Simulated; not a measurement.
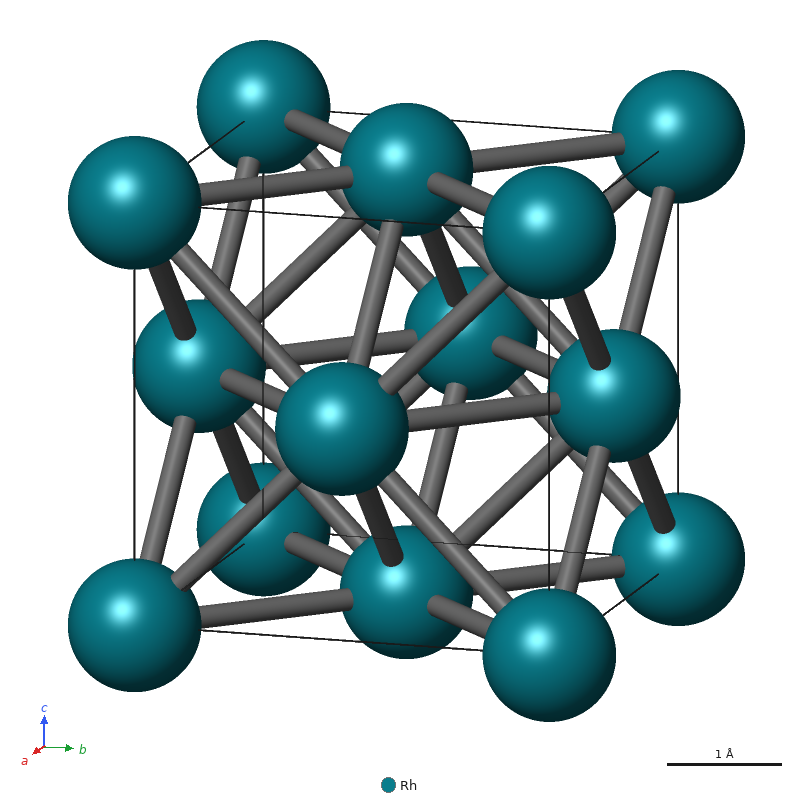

Ball-and-stick drawing of the structure, looking slightly off an axis. One conventional unit cell is framed, with atoms on its boundary repeated.

Rh, face-centred cubic (Cu type), space group Fm-3m (No. 225), a = 3.830 Å, b = 3.830 Å, c = 3.830 Å, α = 90.00°, β = 90.00°, γ = 90.00°. Provenance: a measured structure from the Crystallography Open Database. Earlier steps of the study may have refined or changed the cell and positions. It was run through an electronic-structure code as a DFT input.

This one geometry was computed with an electronic-structure code (DFT, plane waves, PAW) at four levels of theory: LDA, r2SCAN, PBE and PBE with spin-orbit coupling.

Which level gives the highest pressure at this volume, and what does that say about its equilibrium volume?

Answer. Highest: PBE (0.0 GPa) and PBE with spin-orbit coupling (0.2 GPa), which points to the largest equilibrium volume. Lowest, with the smallest volume: LDA (-16.4 GPa). Levels within 0.5 GPa of each other can't be told apart.

How does the band gap change with the level of theory?

Answer. All levels give a metal.

Collect the results in a table.

Answer.
| level | cutoff (eV) | k-mesh of the run's cell | gap (eV) | pressure (GPa) |
| --- | --- | --- | --- | --- |
| LDA | 420 | 18×18×18 | metal | -16.4 |
| r2SCAN | 500 | 18×18×18 | metal | -6.3 |
| PBE | 420 | 18×18×18 | metal | 0.0 |
| PBE with spin-orbit coupling | 420 | 18×18×18 | metal | 0.2 |

Gaps are taken on the k-mesh, the band path or extra points of each run.

Wall-clock times: LDA single point, 12 s; PBE single point, 17 s; r2SCAN single point, 21 s; PBE single point with spin-orbit coupling, 23 s. They ran on one thread of Arm Neoverse V1 or Intel Xeon Platinum 8259CL (Skylake/Cascade Lake). Launch command: `dft run input.yaml --threads 1 --pin off --max-ram 2560MiB --backend cpu --events-out ev --progress --plain --runs-dir out`. Each time covers all that its run computed. The hosts were shared, and the program was a development build.
